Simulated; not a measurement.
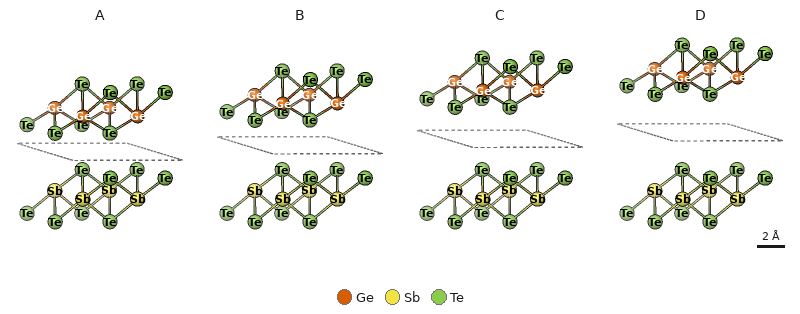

Frames of a one-coordinate scan of crystalline GeSbTe₃ (R3m). A ball-and-stick model of the layers on both sides of the dashed plane, seen from the side, nearly along that plane.

These are results of an electronic-structure code, DFT PBE, scalar-relativistic, plane waves, PAW, not measurements. Set-up: plane-wave cutoff 420 eV; k-point mesh 13 × 13 × 2; occupations gaussian; smearing width 0.15 eV; no spin polarisation. Energies (free energies at the smearing named) are counted from the relaxed crystal.

Question: Which coordinate changes from frame to frame?

Answer: The crystal is pulled apart rigidly along the normal of the (0 0 −1) plane of the conventional cell, at a cut between a plane of Te below and one of Te above, 3.04 Å apart. In the frames the opening is 0.00 Å (A), 1.00 Å (B), 2.00 Å (C), 3.00 Å (D). One cut stands in each cell, which starts 31.2 Å high; nothing is relaxed, and the dashed outline marks the cut. Their energies are 0.000 J/m², 0.043 J/m², 0.069 J/m², 0.077 J/m².

Timing: 5 of the runs behind this (PBE single point; inputs of 15 atoms) took 1.9 to 2.2 min of wall time each (median 1.9 min), on 2 threads of Intel Xeon Platinum 8488C (Sapphire Rapids). The hosts were shared with other jobs. The program was a development build.
